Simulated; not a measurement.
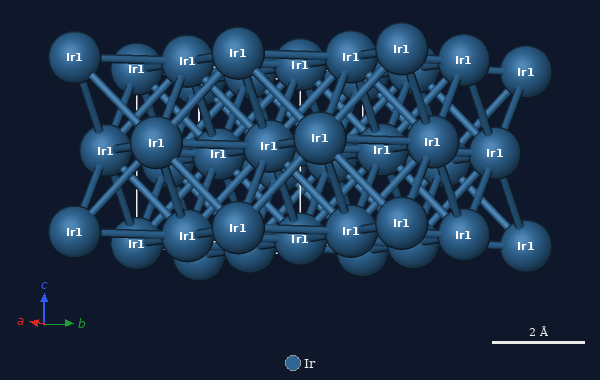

Reference structure: a symmetric starting cell of Ir. The picture is a ball-and-stick view of the conventional cell (4 times the calculation's cell), repeated 2 × 2 × 1 with one cell outlined, seen from a free direction. Lengths and directions refer to the drawn axes.

Computed with an electronic-structure code, DFT PBEsol, scalar-relativistic, plane waves, PAW. Set-up: plane-wave cutoff 420 eV; k-point mesh 18 × 18 × 18; occupations gaussian; smearing width 0.1 eV; no spin polarisation.

Change: The cell is strained by +7.1 % along [1 −1 −1] and −4.9 % across it (volume −3.1 %), the atoms keeping their fractional coordinates. No relaxation follows. The starting cell wasn't computed here and needn't be at equilibrium, so the pressure needn't be due to the change alone.

Input
```yaml
crystal:
  lattice:
    - [-0.153576, 1.979748216, 1.979748216]
    - [1.826172216, 0.0, 1.826172216]
    - [1.826172216, 1.826172216, 0.0]
  atoms:
    - { symbol: Ir, position: [0.0, 0.0, 0.0] }
basis:
  ecutwfc: 420
kpoints:
  mp_grid: { grid: [18, 18, 18] }
hamiltonian:
  xc: pbesol
scf:
  occupations: { method: gaussian, width: 0.1 }
output:
  forces: true
  stress: true
  eigenvalues: true
  populations: true
```

Launched with:
```bash
dft run input.yaml --threads 1 --pin off --max-ram 1331MiB --backend cpu --events-out ev --progress --plain --runs-dir out
```

**What is the effect?**

Among the bonded contacts that change: Ir–Ir 2.715 → 2.583 to 2.804 Å. The space group (tolerance 0.01 Å) goes from Fm-3m (No. 225) to R-3m (No. 166). The pressure is 18.5 GPa (not all of it need come from the change, since the unchanged cell can be under pressure at this level too). The principal stresses (compression positive) are −29.2 GPa along [1 −1 −1] and 42.3 GPa across it. All forces vanish by symmetry.

The changed structure in the same view:

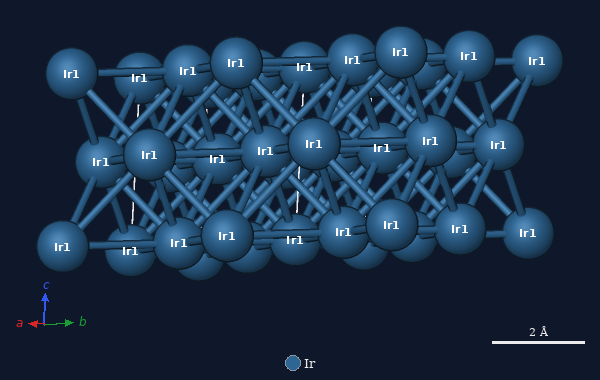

Time and hardware: the PBEsol single point behind this took 15 s (wall time) on one thread (processor not recorded). The program was a development build.
